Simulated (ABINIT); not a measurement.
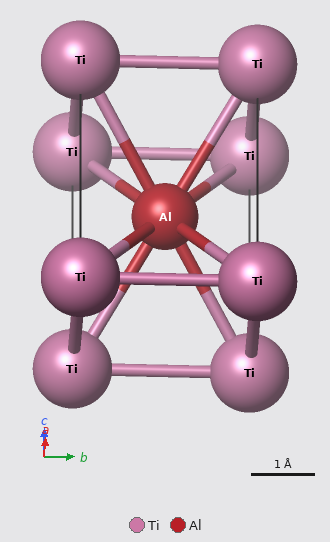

The input geometry (ball-and-stick view of the cell of the calculation, seen at an oblique angle). Near neighbours in the crystal (not all of them lie inside the picture): Ti has 8 Al at 2.85 Å and 4 Ti at 2.84 Å; Al has 4 Al at 2.84 Å and 8 Ti at 2.85 Å.

# Geometry relaxation of TiAl (part 1 of 4)

TiAl (P4/mmm, 2 atoms in the cell), computed with Kohn-Sham DFT of a periodic cell, LDA, JTH PAW LDA v2.0, no spin polarisation (ABINIT 10.8.3).

The structure derives from an entry of the Crystallography Open Database.

Log:
```
.Version 10.8.3 of ABINIT
 Symmetries : space group P4/m m m (#123); Bravais tP (primitive tetrag.)
================================================================================
 Values of the parameters that define the memory need of the present run
     intxc =       0    ionmov =       2      iscf =      17    lmnmax =      18
     lnmax =       6     mgfft =      30  mpssoang =       3    mqgrid =    3001
     natom =       2  nloc_mem =       2    nspden =       1   nspinor =       1
    nsppol =       1      nsym =      16    n1xccc =       1    ntypat =       2
    occopt =       3   xclevel =       1
       mpw =         782          nfft =       17280          nkpt =          60
 PAW method is used; the additional fine FFT grid is defined by:
   mgfftf=        45    nfftf =     40500
================================================================================
================================================================================

--------------------------------------------------------------------------------
------------- Echo of variables that govern the present computation ------------
--------------------------------------------------------------------------------
 -outvars: echo values of preprocessed input variables --------
            acell      1.0000000000E+00  1.0000000000E+00  1.0000000000E+00 Bohr
              amu      4.78800000E+01  2.69815390E+01
          chkprim           0
      chksymtnons           0
          dilatmx      1.08000000E+00
             ecut      1.50000000E+01 Hartree
           ecutsm      5.00000000E-01 Hartree
           enunit           2
           ionmov           2
                       outvar_i_n : Printing only first  50 k-points.
              ixc           7
                       outvar_i_n : Printing only first  50 k-points.
         kptrlatt        9    0    0      0    9    0      0    0    7
          kptrlen      4.82554794E+01
            natom           2
            nband          12
            ngfft          24      24      30
          ngfftdg          30      30      45
             nkpt          60
            nstep         100
             nsym          16
            ntime          60
           ntypat           2
                       prtocc : prtvol=0, do not print more k-points.
           occopt           3
          optcell           2
        pawecutdg      3.00000000E+01 Hartree
           prtden           0
        prtebands           0
           prteig           0
            prtwf           0
            rprim      5.3617199334E+00  0.0000000000E+00  0.0000000000E+00
                       0.0000000000E+00  5.3617199334E+00  0.0000000000E+00
                       0.0000000000E+00  0.0000000000E+00  7.6705873125E+00
          spgroup         123
           tolmxf      2.00000000E-04
           tolsym      1.00000000E-06
           tolvrs      1.00000000E-09
           tsmear      1.83747000E-03 Hartree
            typat      1  2
           useylm           1
                       outvars : Printing only first  50 k-points.
           xangst      0.0000000000E+00  0.0000000000E+00  0.0000000000E+00
                       1.4186499990E+00  1.4186499990E+00  2.0295499986E+00
            xcart      0.0000000000E+00  0.0000000000E+00  0.0000000000E+00
                       2.6808599667E+00  2.6808599667E+00  3.8352936563E+00
             xred      0.0000000000E+00  0.0000000000E+00  0.0000000000E+00
                       5.0000000000E-01  5.0000000000E-01  5.0000000000E-01
            znucl       22.00000   13.00000

================================================================================

 chkinp: Checking input parameters for consistency.

================================================================================
== DATASET  1 ==================================================================

--- !DatasetInfo
iteration_state: {dtset: 1, }
dimensions: {natom: 2, nkpt: 60, mband: 12, nsppol: 1, nspinor: 1, nspden: 1, mpw: 782, }
cutoff_energies: {ecut:  15.0, pawecutdg:  30.0, }
electrons: {nelect:   1.50000000E+01, charge:   0.00000000E+00, occopt:   3.00000000E+00, tsmear:   1.83747000E-03, }
meta: {optdriver: 0, ionmov: 2, optcell: 2, iscf: 17, paral_kgb: 0, }
...

 Exchange-correlation functional for the present dataset will be:
  LDA: Perdew-Wang 92 LSD fit to Ceperley-Alder data - ixc=7
  J.P.Perdew and Y.Wang, PRB 45, 13244 (1992)

 Real(R)+Recip(G) space primitive vectors, cartesian coordinates (Bohr,Bohr^-1):
 R(1)=  5.3617199  0.0000000  0.0000000  G(1)=  0.1865073  0.0000000  0.0000000
 R(2)=  0.0000000  5.3617199  0.0000000  G(2)=  0.0000000  0.1865073  0.0000000
 R(3)=  0.0000000  0.0000000  7.6705873  G(3)=  0.0000000  0.0000000  0.1303681
 Unit cell volume ucvol=  2.2051436E+02 bohr^3
 Angles (23,13,12)=  9.00000000E+01  9.00000000E+01  9.00000000E+01 degrees

 Coarse grid specifications (used for wave-functions):

 getcut: wavevector=  0.0000  0.0000  0.0000  ngfft=  24  24  30
         ecut(hartree)=     17.496   => boxcut(ratio)=   2.07710

 Fine grid specifications (used for densities):

 getcut: wavevector=  0.0000  0.0000  0.0000  ngfft=  30  30  45
         ecut(hartree)=     34.992   => boxcut(ratio)=   2.10120

--- Pseudopotential description ------------------------------------------------
- pspini: atom type   1  psp file is ./Ti.LDA_PW-JTH.xml
 Pseudopotential format is: paw10
 basis_size (lnmax)=  6 (lmn_size= 18), orbitals=   0   0   1   1   2   2
 Spheres core radius: rc_sph= 2.30802695
 Shapefunction is BESSEL type: shapef(r,l)=aa(1,l)*jl(q(1,l)*r)+aa(2,l)*jl(q(2,l)*r)
 Radius for shape functions =  2.01037111
 Compensation charge density is not taken into account in XC energy/potential

- pspini: atom type   2  psp file is ./Al.LDA_PW-JTH.xml
 Pseudopotential format is: paw10
 basis_size (lnmax)=  4 (lmn_size=  8), orbitals=   0   0   1   1
 Spheres core radius: rc_sph= 1.90363307
 Shapefunction is SIN type: shapef(r)=[sin(pi*r/rshp)/(pi*r/rshp)]**2
 Radius for shape functions =  1.60786206
 Compensation charge density is not taken into account in XC energy/potential

   3.04123206E+02                                ecore*ucvol(ha*bohr**3)
--------------------------------------------------------------------------------

================================================================================

=== [ionmov= 2] Broyden-Fletcher-Goldfarb-Shanno method (forces)
================================================================================

--- Iteration: ( 1/60) Internal Cycle: (1/1)
--------------------------------------------------------------------------------

---SELF-CONSISTENT-FIELD CONVERGENCE--------------------------------------------

--- !BeginCycle
iteration_state: {dtset: 1, itime: 1, icycle: 1, }
solver: {iscf: 17, nstep: 100, nline: 4, wfoptalg: 10, }
tolerances: {tolvrs: 1.00E-09, }
...

     iter   Etot(hartree)      deltaE(h)  residm     nres2
 ETOT  1  -59.936358963446    -5.994E+01 5.435E+00 6.804E+00
 ETOT  2  -60.893326409379    -9.570E-01 1.299E-01 9.986E-01
 ETOT  3  -60.888210457452     5.116E-03 1.111E-01 2.715E-01
 ETOT  4  -60.887398019009     8.124E-04 4.766E-02 4.260E-02
 ETOT  5  -60.887265144356     1.329E-04 3.107E-03 2.047E-03
 ETOT  6  -60.887262536283     2.608E-06 1.926E-03 1.199E-04
 ETOT  7  -60.887262183577     3.527E-07 1.466E-03 2.822E-05
 ETOT  8  -60.887262115783     6.779E-08 5.502E-04 9.517E-07
 ETOT  9  -60.887262112753     3.030E-09 6.281E-04 1.041E-07
 ETOT 10  -60.887262112446     3.073E-10 2.397E-04 4.048E-09
 ETOT 11  -60.887262112433     1.303E-11 2.234E-04 1.639E-10

 At SCF step   11       nres2   =  1.64E-10 < tolvrs=  1.00E-09 =>converged.

 Cartesian components of stress tensor (hartree/bohr^3)
  sigma(1 1)=  2.52939093E-04  sigma(3 2)=  0.00000000E+00
  sigma(2 2)=  2.52939093E-04  sigma(3 1)=  0.00000000E+00
  sigma(3 3)=  2.17922500E-04  sigma(2 1)=  0.00000000E+00

--- !ResultsGS
iteration_state: {dtset: 1, itime: 1, icycle: 1, }
comment   : Summary of ground state results
lattice_vectors:
- [  5.3617199,   0.0000000,   0.0000000, ]
- [  0.0000000,   5.3617199,   0.0000000, ]
- [  0.0000000,   0.0000000,   7.6705873, ]
lattice_lengths: [   5.36172,    5.36172,    7.67059, ]
lattice_angles: [ 90.000,  90.000,  90.000, ] # degrees, (23, 13, 12)
lattice_volume:   2.2051436E+02
convergence: {deltae:  1.303E-11, res2:  1.639E-10, residm:  2.234E-04, diffor: null, }
etotal    :  -6.08872621E+01
entropy   :   0.00000000E+00
fermie    :   3.02760824E-01
cartesian_stress_tensor: # hartree/bohr^3
- [  2.52939093E-04,   0.00000000E+00,   0.00000000E+00, ]
- [  0.00000000E+00,   2.52939093E-04,   0.00000000E+00, ]
- [  0.00000000E+00,   0.00000000E+00,   2.17922500E-04, ]
pressure_GPa:  -7.0983E+00
xred      :
- [  0.0000E+00,   0.0000E+00,   0.0000E+00, Ti]
- [  5.0000E-01,   5.0000E-01,   5.0000E-01, Al]
cartesian_forces: # hartree/bohr
- [ -0.00000000E+00,  -0.00000000E+00,  -0.00000000E+00, ]
- [ -0.00000000E+00,  -0.00000000E+00,  -0.00000000E+00, ]
force_length_stats: {min:   0.00000000E+00, max:   0.00000000E+00, mean:   0.00000000E+00, }
...

 Integrated electronic density in atomic spheres:
 ------------------------------------------------
 Atom  Sphere_radius  Integrated_density
    1        2.30803         10.20105588
    2        1.90363          0.79965157

---OUTPUT-----------------------------------------------------------------------

 Cartesian coordinates (xcart) [bohr]
  0.00000000000000E+00  0.00000000000000E+00  0.00000000000000E+00
  2.68085996670000E+00  2.68085996670000E+00  3.83529365625000E+00
 Reduced coordinates (xred)
  0.00000000000000E+00  0.00000000000000E+00  0.00000000000000E+00
  5.00000000000000E-01  5.00000000000000E-01  5.00000000000000E-01
 Cartesian forces (fcart) [Ha/bohr]; max,rms= 0.00000E+00 0.00000E+00 (free atoms)
 -0.00000000000000E+00 -0.00000000000000E+00 -0.00000000000000E+00
 -0.00000000000000E+00 -0.00000000000000E+00 -0.00000000000000E+00
 Gradient of E wrt nuclear positions in reduced coordinates (gred)
  0.00000000000000E+00  0.00000000000000E+00  0.00000000000000E+00
  0.00000000000000E+00  0.00000000000000E+00  0.00000000000000E+00
 Scale of Primitive Cell (acell) [bohr]
  1.00000000000000E+00  1.00000000000000E+00  1.00000000000000E+00
 Real space primitive translations (rprimd) [bohr]
  5.36171993340000E+00  0.00000000000000E+00  0.00000000000000E+00
  0.00000000000000E+00  5.36171993340000E+00  0.00000000000000E+00
  0.00000000000000E+00  0.00000000000000E+00  7.67058731250000E+00
 Unitary Cell Volume (ucvol) [Bohr^3]=  2.20514355824780E+02
 Angles (23,13,12)= [degrees]
  9.00000000000000E+01  9.00000000000000E+01  9.00000000000000E+01
 Lengths [Bohr]
  5.36171993340000E+00  5.36171993340000E+00  7.67058731250000E+00
 Stress tensor in cartesian coordinates (strten) [Ha/bohr^3]
  2.52939093141527E-04  0.00000000000000E+00  0.00000000000000E+00
  0.00000000000000E+00  2.52939093141527E-04  0.00000000000000E+00
  0.00000000000000E+00  0.00000000000000E+00  2.17922500437462E-04
 Total energy (etotal) [Ha]= -6.08872621124326E+01

--- Iteration: ( 2/60) Internal Cycle: (1/1)
--------------------------------------------------------------------------------

---SELF-CONSISTENT-FIELD CONVERGENCE--------------------------------------------

--- !BeginCycle
iteration_state: {dtset: 1, itime: 2, icycle: 1, }
solver: {iscf: 17, nstep: 100, nline: 4, wfoptalg: 10, }
tolerances: {tolvrs: 1.00E-09, }
...

     iter   Etot(hartree)      deltaE(h)  residm     nres2
 ETOT  1  -60.905853408327    -6.091E+01 2.018E+01 3.856E+00
 ETOT  2  -60.906495853089    -6.424E-04 2.125E-01 4.171E+00
 ETOT  3  -60.888098739592     1.840E-02 1.322E-01 9.407E-02
 ETOT  4  -60.888240011301    -1.413E-04 2.429E-03 2.401E-03
 ETOT  5  -60.888237115780     2.896E-06 3.184E-04 2.045E-04
 ETOT  6  -60.888235912049     1.204E-06 9.917E-05 1.880E-05
 ETOT  7  -60.888235826023     8.603E-08 2.088E-05 5.026E-07
 ETOT  8  -60.888235825807     2.160E-10 2.571E-05 1.287E-08
 ETOT  9  -60.888235825749     5.765E-11 1.834E-06 5.811E-10

 At SCF step    9       nres2   =  5.81E-10 < tolvrs=  1.00E-09 =>converged.

 Cartesian components of stress tensor (hartree/bohr^3)
  sigma(1 1)=  1.75020002E-04  sigma(3 2)=  0.00000000E+00
  sigma(2 2)=  1.75020002E-04  sigma(3 1)=  0.00000000E+00
  sigma(3 3)=  1.43916351E-04  sigma(2 1)=  0.00000000E+00

--- !ResultsGS
iteration_state: {dtset: 1, itime: 2, icycle: 1, }
comment   : Summary of ground state results
lattice_vectors:
- [  5.3210343,   0.0000000,   0.0000000, ]
- [  0.0000000,   5.3210343,   0.0000000, ]
- [  0.0000000,   0.0000000,   7.6204395, ]
lattice_lengths: [   5.32103,    5.32103,    7.62044, ]
lattice_angles: [ 90.000,  90.000,  90.000, ] # degrees, (23, 13, 12)
lattice_volume:   2.1576060E+02
convergence: {deltae:  5.765E-11, res2:  5.811E-10, residm:  1.834E-06, diffor: null, }
etotal    :  -6.08882358E+01
entropy   :   0.00000000E+00
fermie    :   3.11160448E-01
cartesian_stress_tensor: # hartree/bohr^3
- [  1.75020002E-04,   0.00000000E+00,   0.00000000E+00, ]
- [  0.00000000E+00,   1.75020002E-04,   0.00000000E+00, ]
- [  0.00000000E+00,   0.00000000E+00,   1.43916351E-04, ]
pressure_GPa:  -4.8442E+00
xred      :
- [  0.0000E+00,   0.0000E+00,   0.0000E+00, Ti]
- [  5.0000E-01,   5.0000E-01,   5.0000E-01, Al]
cartesian_forces: # hartree/bohr
- [ -0.00000000E+00,  -0.00000000E+00,  -0.00000000E+00, ]
- [ -0.00000000E+00,  -0.00000000E+00,  -0.00000000E+00, ]
force_length_stats: {min:   0.00000000E+00, max:   0.00000000E+00, mean:   0.00000000E+00, }
...

 Integrated electronic density in atomic spheres:
 ------------------------------------------------
 Atom  Sphere_radius  Integrated_density
    1        2.30803         10.21989581
    2        1.90363          0.80122717

---OUTPUT-----------------------------------------------------------------------

 Cartesian coordinates (xcart) [bohr]
  0.00000000000000E+00  0.00000000000000E+00  0.00000000000000E+00
  2.66051713803550E+00  2.66051713803550E+00  3.81021975274554E+00
 Reduced coordinates (xred)
  0.00000000000000E+00  0.00000000000000E+00  0.00000000000000E+00
  5.00000000000000E-01  5.00000000000000E-01  5.00000000000000E-01
 Cartesian forces (fcart) [Ha/bohr]; max,rms= 0.00000E+00 0.00000E+00 (free atoms)
 -0.00000000000000E+00 -0.00000000000000E+00 -0.00000000000000E+00
 -0.00000000000000E+00 -0.00000000000000E+00 -0.00000000000000E+00
 Gradient of E wrt nuclear positions in reduced coordinates (gred)
  0.00000000000000E+00  0.00000000000000E+00  0.00000000000000E+00
  0.00000000000000E+00  0.00000000000000E+00  0.00000000000000E+00
 Scale of Primitive Cell (acell) [bohr]
  5.32103427607101E+00  5.32103427607101E+00  7.62043950549108E+00
 Real space primitive translations (rprimd) [bohr]
  5.32103427607101E+00  0.00000000000000E+00  0.00000000000000E+00
  0.00000000000000E+00  5.32103427607101E+00  0.00000000000000E+00
  0.00000000000000E+00  0.00000000000000E+00  7.62043950549108E+00
 Unitary Cell Volume (ucvol) [Bohr^3]=  2.15760595842779E+02
 Angles (23,13,12)= [degrees]
  9.00000000000000E+01  9.00000000000000E+01  9.00000000000000E+01
 Lengths [Bohr]
  5.32103427607101E+00  5.32103427607101E+00  7.62043950549108E+00
 Stress tensor in cartesian coordinates (strten) [Ha/bohr^3]
  1.75020001897144E-04  0.00000000000000E+00  0.00000000000000E+00
  0.00000000000000E+00  1.75020001897147E-04  0.00000000000000E+00
  0.00000000000000E+00  0.00000000000000E+00  1.43916351076159E-04
 Total energy (etotal) [Ha]= -6.08882358257493E+01

 Difference of energy with previous step (new-old):
           Absolute (Ha)=-9.73713E-04
           Relative     =-1.59919E-05

--- Iteration: ( 3/60) Internal Cycle: (1/1)
--------------------------------------------------------------------------------

---SELF-CONSISTENT-FIELD CONVERGENCE--------------------------------------------

--- !BeginCycle
iteration_state: {dtset: 1, itime: 3, icycle: 1, }
solver: {iscf: 17, nstep: 100, nline: 4, wfoptalg: 10, }
tolerances: {tolvrs: 1.00E-09, }
...
```

Time and hardware: a run of the LDA cell relaxation behind this (2 atoms in its input) took 1.8 min of wall time on one thread of Intel Xeon Platinum 8488C (Sapphire Rapids). The command was `abinit run.abi > log 2>&1`. The host was shared, so the time is rough.
